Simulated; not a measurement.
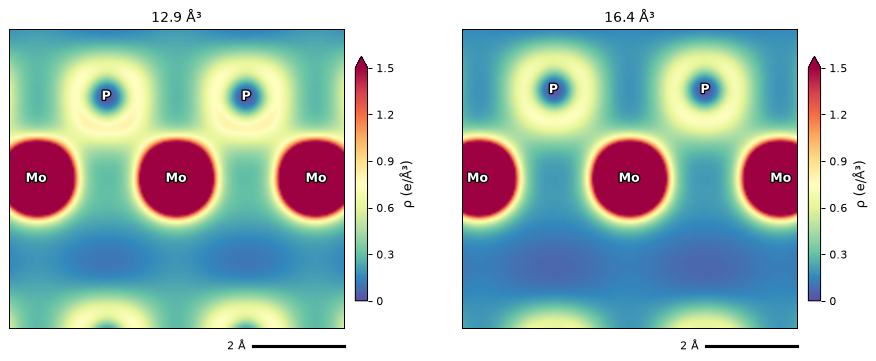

MoP. The valence charge density (pseudo) of cells scaled evenly to different volumes (given per atom above each panel), on the (110) plane of each (indices in the axes of the cell below), at one length scale and on one colour scale.

Computed without spin polarisation.

Theory: DFT PBE, scalar-relativistic, plane waves, PAW.

The density is the valence pseudo-density of a PAW calculation; it isn't the true density close to the nuclei.

The largest cell:

```
CELL_PARAMETERS angstrom
3.37068 0.00000 0.00000
-1.68534 2.91910 0.00000
0.00000 0.00000 3.32304
ATOMIC_POSITIONS crystal
Mo 0.00000 0.00000 0.00000
P 0.33333 0.66667 0.50000
```

| volume (Å³/atom) | Mo–P contact in the plane (Å) | ρ at its midpoint (e/Å³) | pressure (GPa) | 
| --- | --- | --- | --- |
| 12.86 | 2.362 | 0.634 | 35.7 | 
| 13.68 | 2.411 | ? | ? | 
| 16.35 | 2.559 | 0.454 | −20.2 | 

> Estimate the missing row, and compare with the calculation.

Over the known rows ln ρ falls by 1.70 per Å of Mo–P distance (the line through the two), which gives 0.583 e/Å³ at 2.411 Å; the calculation gives 0.582 e/Å³. For the pressure, a straight line in volume between the neighbouring rows gives 22.6 GPa; the calculation gives 15.4, lower because pressure rises ever faster on compression.

Time and hardware: 3 timed runs behind this (PBE single point; inputs of 2 atoms) needed 12 to 15 s of wall time each, on one thread of Intel Xeon Platinum 8259CL (Skylake/Cascade Lake). Launch command: `dft run input.yaml --threads 1 --pin off --max-ram 2560MiB --backend cpu --events-out ev --progress --plain --runs-dir out`. The hosts were shared with other jobs. The program was a development build.
